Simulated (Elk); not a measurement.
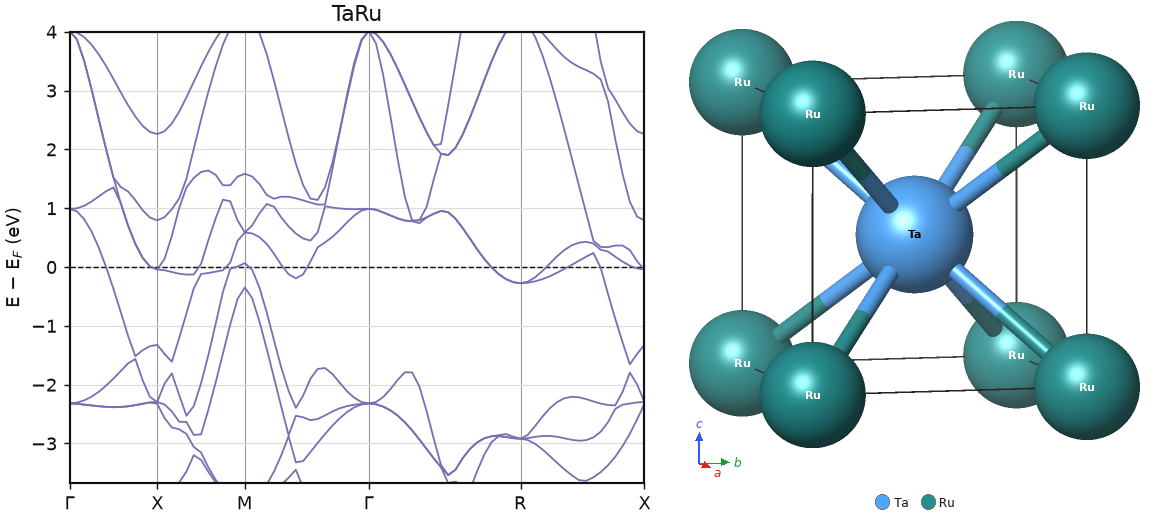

Band structure, beside the structure. Energies are counted from the Fermi level.

Structure: CsCl-type TaRu, space group Pm-3m (No. 221), 2 atoms in the cell; cubic a = 3.187 Å.

Computed with Elk: LDA, all-electron APW+lo, no spin polarisation, no spin-orbit coupling, 8×8×8 k mesh, Fermi-Dirac smearing of 0.05 eV.

Metal, semiconductor or insulator?

Answer. A metal: bands cross the Fermi level along this path.

On which lines of the path do bands cross the Fermi level?

Answer. Bands cross the Fermi level on every line of the path.

Spin-orbit coupling is left out, which matters for Ta. The k mesh is thin for a metal, so its Fermi level is uncertain.

Run time: the LDA band structure behind this (2 atoms in its input) took 20 s of wall time on 2 threads of Arm Neoverse V2. Command: `OMP_NUM_THREADS=2 elk`. The host was shared, so the time is rough.
